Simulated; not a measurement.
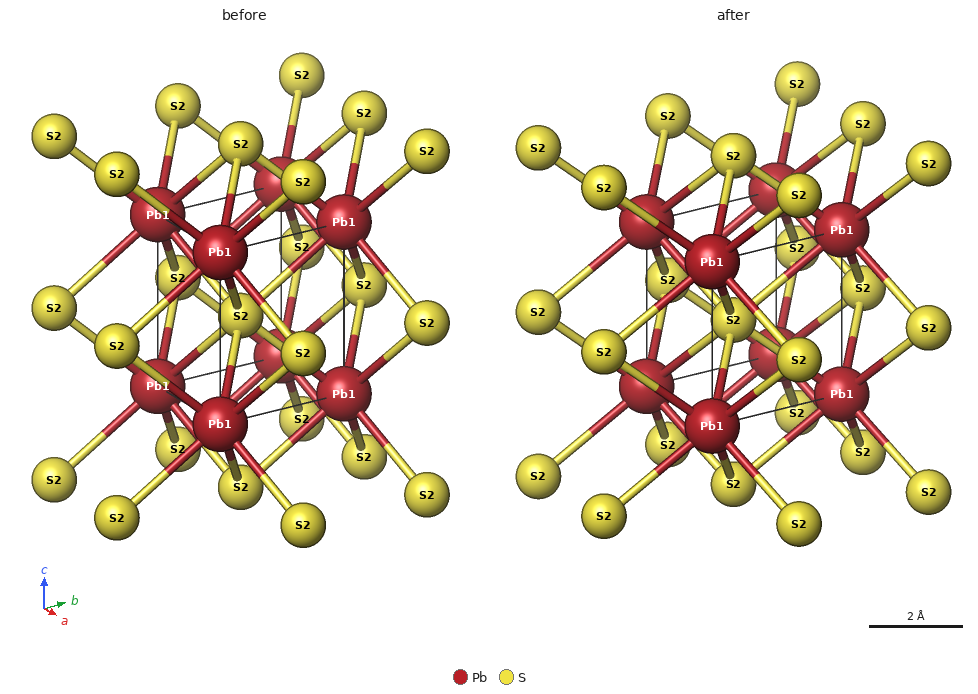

Left: a symmetric starting cell of PbS. Right: the same structure after one change, at the same scale. A ball-and-stick model of the cell of the calculation, seen slightly off an axis.

Computed with an electronic-structure code, DFT r2SCAN, scalar-relativistic, plane waves, PAW. Set-up: plane-wave cutoff 500 eV; k-point mesh 12 × 12 × 12; occupations gaussian; smearing width 0.1 eV; no spin polarisation.

Which change leads from the left to the right?

The cell is strained by −4.3 % along c and +4.7 % across it (volume +4.8 %), the atoms keeping their fractional coordinates. No relaxation follows. The starting cell wasn't computed here and needn't be at equilibrium, so the pressure needn't be due to the change alone.

How do the computed properties respond?

The pressure is −2.3 GPa (not all of it need come from the change, since the unchanged cell can be under pressure at this level too). The principal stresses (compression positive) are 1.8 GPa along c and −4.3 GPa across it. All forces vanish by symmetry. Among the bonded contacts that change: Pb–S 3.027 → 3.064 Å. The space group stays P-6m2 (No. 187).

The r2SCAN single point behind this (2 atoms in its input) took 39 s on one thread (processor not recorded). Command: `dft run input.yaml --threads 1 --pin off --max-ram 1331MiB --backend cpu --events-out ev --progress --plain --runs-dir out`. The program was a development build.
